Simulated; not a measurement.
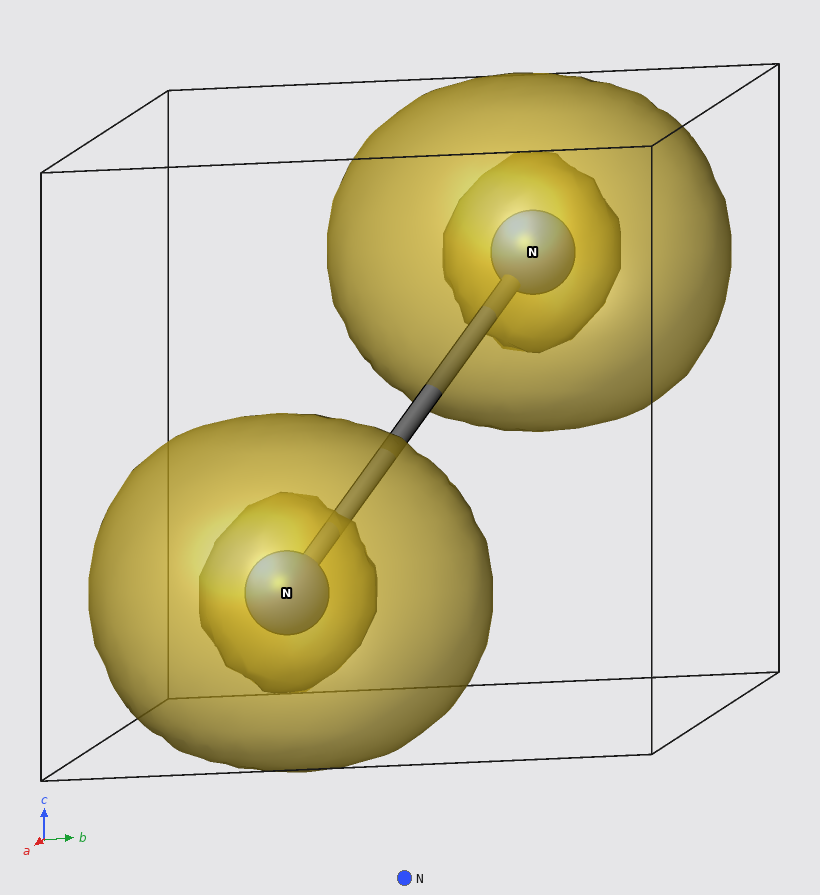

The picture shows: N. Isosurface of the electron localisation function at 0.65 (yellow), seen slightly off an axis. Only the valence region is drawn (cores and ρ < 0.01 e/Å³ removed). Sticks mark near contacts.

Space group P6₃/mmc; a structure from a database of computed crystals, not necessarily the ambient phase.

Theory: DFT r2SCAN, scalar-relativistic, plane waves, PAW.

### Identify the bonds, lone pairs and shells in this picture.

At this value the surface marks out two regions wrapped around N (the valence shell of each), counted in one cell of 2 atoms. Any copies at cell faces, edges or corners count once.

Values along the shortest contacts:
N–N (1.92 Å): the ELF peaks at about 0.80 in the valence shell of N, 0.6 Å from its nucleus, and drops to about 0.45 between the two atoms.

Timing: a run of the r2SCAN cell relaxation behind this (2 atoms in its input) needed 42 s (wall time) on one thread of Arm Neoverse V1. The host was shared, and the program was a development build.
